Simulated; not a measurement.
# Run report: BaH₂, band-structure calculation

System: BaH₂ (P6₃/mmc, 6 atoms in the cell).
Method: DFT PBEsol, scalar-relativistic, plane waves, PAW, no spin polarisation.

The structure derives from a Materials Project entry.

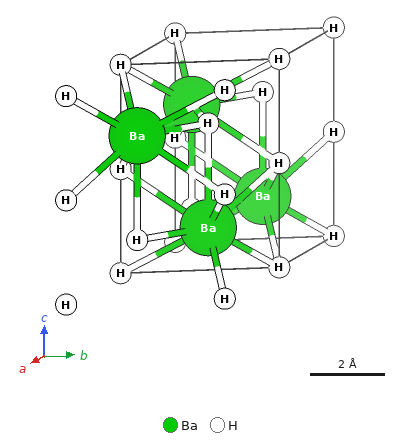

The structure (ball-and-stick view of the cell of the calculation, repeated 2 × 1 × 1, seen slightly off an axis). An atom can appear more than once, as a periodic image.

Results in brief:

```csv
quantity,value
outcome,converged
space group (tolerance 0.01 Å),P6₃/mmc (194)
electrons treated,24
free energy,−11790.9773 eV
Fermi energy,7.595 eV
gap on the k-point mesh,1.69 eV
gap on the band path,1.69 eV
pressure,−0.02 GPa
largest force (length of the vector),under 0.001 eV/Å
hardware,"2 threads of Arm Neoverse V1, 24 GiB of memory available, shared host"
wall time,20 s (CPU time 40 s)
peak memory,0.43 GiB
```

Input file:
```yaml
crystal:
  lattice:
    - [4.3846172011, 0.0, 0.0]
    - [-2.1923086006, 3.797189882, 0.0]
    - [0.0, 0.0, 5.7961609267]
  atoms:
    - { symbol: Ba, position: [0.6666666667, 0.3333333333, 0.75] }
    - { symbol: Ba, position: [0.3333333333, 0.6666666667, 0.25] }
    - { symbol: H, position: [0.3333333333, 0.6666666667, 0.75] }
    - { symbol: H, position: [0.6666666667, 0.3333333333, 0.25] }
    - { symbol: H, position: [0.0, 0.0, 0.5] }
    - { symbol: H, position: [0.0, 0.0, 0.0] }
basis:
  ecutwfc: 420
kpoints:
  mp_grid: { grid: [6, 6, 6] }
  band_path:
    path:
      - [[0.0, 0.0, 0.0], [0.5, 0.0, 0.0], [0.33333333, 0.33333333, 0.0], [0.0, 0.0, 0.0], [0.0, 0.0, 0.5], [0.5, 0.0, 0.5], [0.33333333, 0.33333333, 0.5], [0.0, 0.0, 0.5]]
      - [[0.5, 0.0, 0.5], [0.5, 0.0, 0.0]]
      - [[0.33333333, 0.33333333, 0.5], [0.33333333, 0.33333333, 0.0]]
    npoints: 14
hamiltonian:
  xc: pbesol
scf:
  occupations: { method: gaussian, width: 0.02 }
  n_extra_bands: 15
output:
  forces: true
  stress: true
  eigenvalues: true
  populations: true
  dos: { projected: true, de: 0.02, nscf_kmesh: { grid: [9, 9, 9] } }
  bader: true
  write_density: true
  write_potential: true
  elf: true
  volumetric_format: npy
```

Run as:
```bash
dft run input.yaml --threads 2 --pin off --max-ram 5120MiB --backend cpu --events-out ev --progress --plain --runs-dir out
```

The program's output:
```
scf.n_extra_bands = 15 over 12 filled bands (N_el = 24.0): the run solves 27 bands
Engine: dft, aarch64-unknown-linux-gnu
Pseudopotentials: kind: paw
Pseudopotential: Ba, paw, valence charge 10, recommended cutoff 420 eV (normal), Ba.paw
Pseudopotential: H, paw, valence charge 1, recommended cutoff 420 eV (normal), H.paw
Functional definition: PBEsol
  exchange = pbesol_x
  correlation = pbesol_c
Crystal: 6 atoms, lattice volume = 96.502 Å³
Basis set: ecut = 420 eV, 1885 PW (Γ), exchange–correlation on 60×60×80 points (8 copies of the dense FFT grid, shifted against one another)
Bands: 27, of which v1, the nominal top of the filled ones, is band 12 counted from 1 (11 counted from 0)
Symmetry: 24 space group operations
Space group: P63/mmc (ITA 194), of the structure as read, at distance tolerance 4.6e-5 Å
k-points: 28 of 216
Non-local potential: Ba, projectors of the file, l = 0: 3, l = 1: 2, l = 2: 2, l = 3: 2
Non-local potential: H, projectors of the file, l = 0: 2, l = 1: 1
PAW form: soft (Blöchl's): semilocal exchange-correlation on the pseudo side does not see the compensation charge
PAW frozen core: Ba, regenerated for the run's functional, and the local potential with it (the file was generated under x = pbe(κ = 0.804, μ = 0.2195149727645171), c = pbe(β = 0.06672455060314922))
PAW one-centre angular grid: Ba, 194 points (default); XC on 64 Gauss nodes
PAW one-centre angular grid: H, 110 points (default); XC on 64 Gauss nodes
Initial density: superposition of atomic densities (neutral atoms: chi_scale 0, normalization atom), corrected by the library's trained network
Initial wavefunctions: pseudopotential atomic-orbital guess
Functional: x = pbesol(κ = 0.804, μ = 0.12345679012345678), c = pbesol(β = 0.046)
SCF iter   1: F=—  HF=-11790.987023 eV  |F-HF|=—  |Δ(HF+E_count)|=         —  Δρ=6.79e-3  dr2=3.64e-2  ethr=1.77e-3  ⟨swp⟩=7.1  Hψ=4643  notcnv=0  defer=89
preconditioner: auto → Resta (q_TF=auto, 2.164 Å⁻¹)  ε∞=2.4  [insulator: Δε(μ)=1.580 eV  Ē_g=14.138 eV  σ=0.020 eV  W_gap=1.00  n_scr=20 (ndim 8)  ℏωp=16.9 eV  f_vac=0.000  D(μ)=0.00/eV (n_scr^D=0)  ε∞_Penn≈2.4]
SCF iter   2: F=—  HF=-11790.978450 eV  |F-HF|=—  |Δ(HF+E_count)|=   8.57e-3  Δρ=2.78e-3  dr2=6.06e-3  ethr=1.52e-4  ⟨swp⟩=2.0  Hψ=1125  notcnv=0  defer=251
SCF iter   3: F=—  HF=-11790.977283 eV  |F-HF|=—  |Δ(HF+E_count)|=   1.17e-3  Δρ=3.01e-4  dr2=7.30e-5  ethr=2.53e-5  ⟨swp⟩=2.0  Hψ=761  notcnv=0  defer=251
SCF iter   4: F=—  HF=-11790.977319 eV  |F-HF|=—  |Δ(HF+E_count)|=   3.58e-5  Δρ=8.86e-5  dr2=5.68e-6  ethr=3.04e-7  ⟨swp⟩=2.1  Hψ=813  notcnv=0  defer=251
iter 5 did not close the SCF: its close was put off for the readings that it lacked (scf_convergence_deferred on its scf_iter line)
SCF iter   5: F=-11790.977324 eV  HF=-11790.977324 eV  |F-HF|=2.83e-8  |Δ(HF+E_count)|=   4.59e-6  Δρ=7.80e-6  dr2=5.56e-8  ethr=2.37e-8  ⟨swp⟩=2.1  Hψ=642  notcnv=0  defer=251
SCF iter   6: F=-11790.977324 eV  HF=-11790.977324 eV  |F-HF|=1.42e-9  |Δ(HF+E_count)|=   3.50e-8  Δρ=1.85e-6  dr2=2.52e-9  ethr=2.32e-10  ⟨swp⟩=16.5  Hψ=6770  notcnv=0
SCF 1 converged in 6 iterations: F = -11790.977324 eV  dr2 = 2.52e-9
  greatest PAW one-centre occupation: 0.955 electrons in one spin orbital (limit 2), on the Ba atom at site 1 (counted from 0), in its partial waves of l = 0
NSCF: frozen V_eff on 129 k-points
NSCF: frozen V_eff on 60 k-points
SCF converged after 6 iterations
Free energy (F): -11790.977324 eV
Harris-Foulkes:  -11790.977324 eV  (|F-HF|=1.42e-9)
Internal energy: -11790.977324 eV  (E = F + TS)
E sigma→0 (E₀):  -11790.977324 eV
Fermi energy:    7.595415 eV
--- Per-component energies (eV) ---
  E_band       = -102.529451
  E_kinetic    = 390.720946
  E_local      = -553.577398  (includes V_loc(G=0)·N_el)
  E_nonlocal   = 121.777692
  E_hartree    = 166.648258
  E_xc         = -370.125966
  E_vxc        = -318.670838  (∫ρ·V_xc dr)
  E_paw        = -10282.624806  (= ΣΔE_a)
  E_vpaw       = -76.071687  (= ΣTr[D̂ρ^β])
  E_aug_tail   = -0.004344  (compensation charges beyond the density's cutoff)
  E_ewald      = -1264.094571
  E_core_change = 0.302866  (= ΣΔE_core)
  E_smearing   = -0.000000  (= −TS)
  E_closure    = 0.000000  (closes the sum)
  Σ components = -11790.977324   (vs F -11790.977324, Δ=0.00e0)
--- Forces (eV/Å), atoms counted from 1 ---
  atom   1  Ba     0.00000000     0.00000000     0.00000000
  atom   2  Ba    -0.00000000     0.00000000     0.00000000
  atom   3  H      0.00000000     0.00000000     0.00000000
  atom   4  H     -0.00000000     0.00000000     0.00000000
  atom   5  H     -0.00000000     0.00000000     0.00000000
  atom   6  H     -0.00000000    -0.00000000     0.00000000
  max |Σ_I F_I| component: 9.11e-18 eV/Å
--- Stress (GPa, compression-positive) ---
       -0.016500      -0.000000       0.000000
        0.000000      -0.016500       0.000000
        0.000000       0.000000      -0.031623
  P = ⅓ Tr σ = -0.0215 GPa (-0.215 kbar)
--- Band table (eV; the first three rows and the last of 28) ---
  k-point 0: bands = ["-20.0229", "-19.7650", "-6.0085", "-5.0440", "-5.0440", "-4.7034", "-4.7034", "-4.5823", "2.4291", "3.7054", "6.5669", "6.7440", "9.5616", "9.5616", "10.5847", "10.5847", "10.7382", "10.7382", "11.9958", "12.3671", "12.3671", "12.5624", "13.8911", "15.6450", "15.6450", "15.8750", "16.0031"]
  k-point 1: bands = ["-20.0062", "-19.7829", "-5.9327", "-5.0218", "-5.0218", "-4.7269", "-4.7269", "-4.7069", "2.6232", "3.7778", "6.4256", "6.7520", "9.3895", "9.3895", "10.3499", "10.3499", "11.0471", "11.0471", "11.3063", "12.5863", "12.9061", "12.9061", "14.6366", "14.8551", "15.2959", "15.2959", "15.8665"]
  k-point 2: bands = ["-19.9600", "-19.8311", "-5.7153", "-5.0178", "-4.9608", "-4.9608", "-4.7905", "-4.7905", "3.1044", "3.8544", "6.2246", "6.6500", "9.2675", "9.2675", "9.7837", "9.7837", "10.6922", "11.9114", "12.0118", "12.0118", "13.8483", "13.8483", "14.4279", "14.4279", "14.7592", "15.4988", "15.5039"]
  k-point 27: bands = ["-19.8462", "-19.8462", "-5.8679", "-5.8679", "-5.2560", "-5.2560", "-4.6864", "-4.6864", "5.0871", "5.0871", "5.4122", "5.4122", "8.4390", "8.4390", "11.3160", "11.3160", "11.7858", "11.7858", "14.6338", "14.6338", "14.8542", "14.8542", "15.1439", "15.1439", "15.3599", "15.3599", "15.5793"]
--- Löwdin populations: 6 sites ---
  site symbol       q [e]
     0     Ba      8.4495
     1     Ba      8.4495
     2      H      1.6506
     3      H      1.6506
     4      H      1.6143
     5      H      1.6143
  spilling = 0.023803 (of n_electrons = 24.000000)
--- Bader charges: 6 sites ---
  site symbol  charge [e]  shift [e]
     0     Ba      1.2985     0.0000
     1     Ba      1.2985     0.0000
     2      H     -0.6586     0.0000
     3      H     -0.6586     0.0000
     4      H     -0.6399     0.0000
     5      H     -0.6399     0.0000
  estimated error of the sums over rays = 2.2e-4 e
```

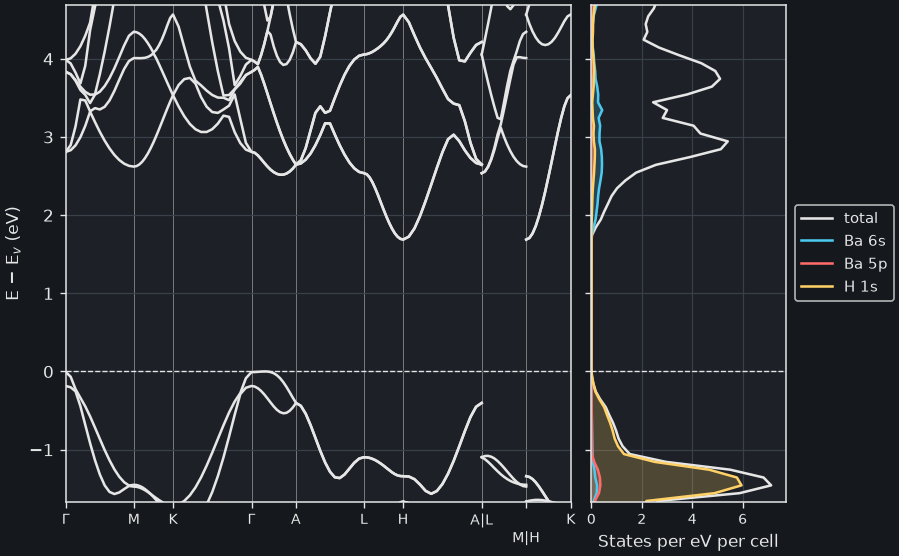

Band structure along Γ–M–K–Γ–A–L–H–A|L–M|H–K and density of states (projected on Löwdin-orthogonalised atomic shells), with energies from the valence-band top. There is a gap of 1.69 eV on this path, indirect, from between Γ and A to H.

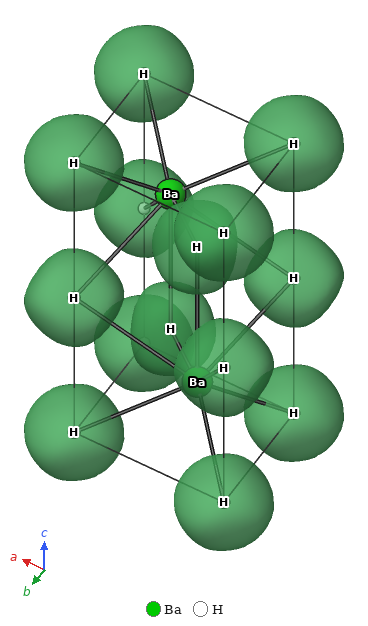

Isosurface of the electron localisation function at 0.75 (green), seen at an oblique angle. Core shells and regions of very low density are left out. Sticks mark near contacts. The outline is the cell set on symmetry axes. Along the contacts the grid gives the following. Ba–H (2.53 Å): the ELF climbs to about 1 towards the hydrogen, as it does in any bond to H. Ba–H (2.90 Å): the ELF climbs to about 1 towards the hydrogen. In a PAW calculation such maps are meaningful between the atoms, not at the nuclei.

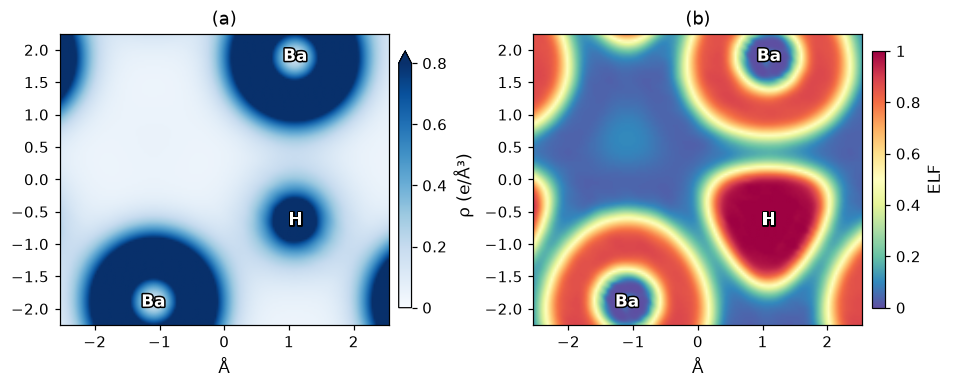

(a) valence charge density (pseudo); (b) ELF on the (001) plane of the conventional cell. The section cuts through Ba and H sites. Ba–H (2.53 Å): the density is about 0.31 e/Å³ at the midpoint, with its minimum of 0.19 e/Å³ about 1.6 Å from Ba; the ELF climbs to about 1 towards the hydrogen. Away from the nuclei the density in this plane falls to 0.04 e/Å³ at its lowest. The strong features right at Ba lie inside the PAW spheres (semicore, d or f shells) and say nothing about bonding.
